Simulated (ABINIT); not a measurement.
```xyz
8
Lattice="4.3680 0.0000 0.0000 0.0000 0.0000 -4.3680 0.0000 4.3680 0.0000" Properties=species:S:1:pos:R:3 pbc="T T T"
Al    2.1840    0.0000   -2.1840
Al    0.0000    2.1840   -2.1840
Al    0.0000    0.0000    0.0000
Al    2.1840    2.1840    0.0000
N     1.0920    1.0920   -3.2760
N     3.2760    3.2760   -3.2760
N     3.2760    1.0920   -1.0920
N     1.0920    3.2760   -1.0920
```

Space group F-43m; a structure from a database of computed crystals, not necessarily the ambient phase; computed pressure about 4 GPa in this cell.

These are results of ABINIT 10.8.3, Kohn-Sham DFT of a periodic cell, PBE, PseudoDojo NC SR PBE v0.5 stringent, not measurements.

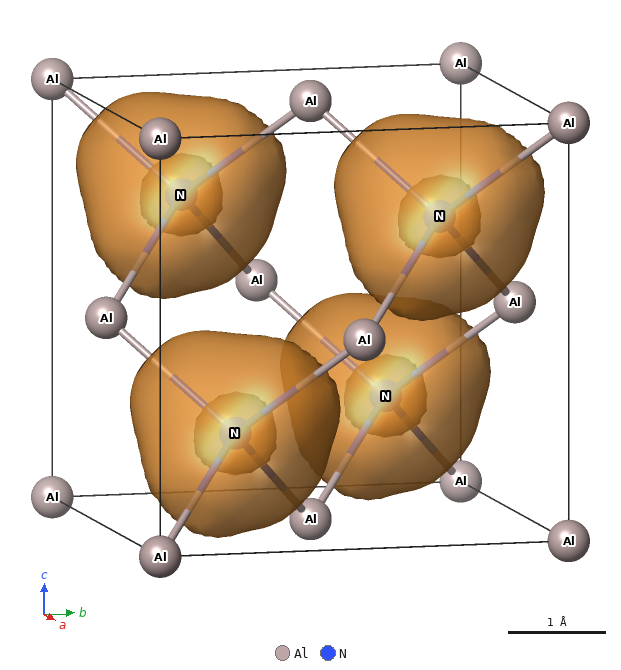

AlN. Isosurface of the ELF at 0.7 (orange), seen slightly off an axis. Core shells and regions of very low density are left out. Sticks mark near contacts.

In a pseudopotential calculation such maps are meaningful between the atoms, not at the nuclei.

Describe the localisation domains.

Answer. At this value the surface marks out four regions on N in which the atom's valence shell and bonds are merged, counted in one cell of 8 atoms. Any copies at cell faces, edges or corners count once. Profiles from the grid: Al–N (1.89 Å): the ELF peaks at about 0.90 in the valence shell of N, 0.7 Å from its nucleus, and is about 0.85 at the midpoint.

Metal or insulator at this level of theory?

Answer. It is gapped, with a Kohn–Sham gap of 3.3 eV on the k-point mesh (the band edges may lie off the mesh, which would make the gap smaller).

Run time: the PBE band structure behind this (2 atoms in its input) took 72 s of wall time on one thread of Arm Neoverse V1. The command was `abinit run.abi > log 2>&1`. The host was shared, so the time is rough.
